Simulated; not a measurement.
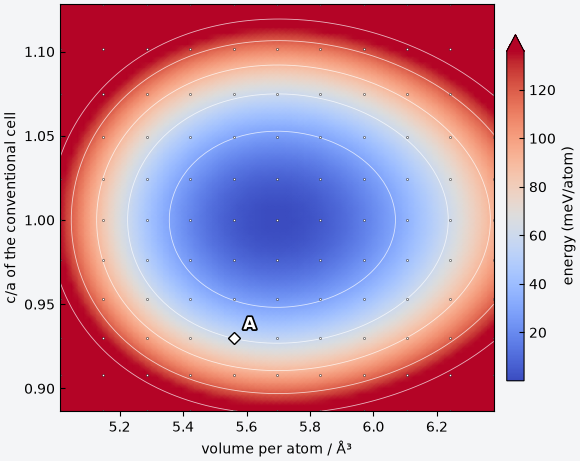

C (Fd-3m, No. 227; 2 atoms in the cell). 
- The energy is mapped over volume and the cell's shape.
- Coordinates scanned: (1) volume per atom; (2) c/a of the conventional cell.
- Nothing is relaxed (symmetry fixes all fractional coordinates).
- Grid: 11 × 11 points.
- Points are written as (first, second).
- All energies are given in meV/atom relative to the lowest grid point.
- Method: DFT PBE, scalar-relativistic, plane waves, PAW. Settings: cutoff 520 eV, k-mesh 12×12×12, gaussian smearing 0.05 eV, no spin polarisation.

In the figure: a smooth colour map with a few white contour lines, dots at the grid points, one colour for all values above the top of the scale, the point A. Between grid points the surface is interpolated.

> Which way does the force act at A, and how strong is it?

A, at (5.559 Å³, 0.930), is not a stationary point. The computed force is 69 meV/atom for each Å³ towards larger values of volume per atom and 1600 meV/atom for each unit towards larger values of c/a of the conventional cell.

PAW datasets: the set soft_1.

The run behind this (2 atoms in its input) took 3.2 min (wall time) on one thread of Arm Neoverse V1. Launch command: `dft run input.yaml --threads 1 --pin off --max-ram 2048MiB --backend cpu --events-out ev --progress --plain --runs-dir out`. The host was shared, and the program was a development build.
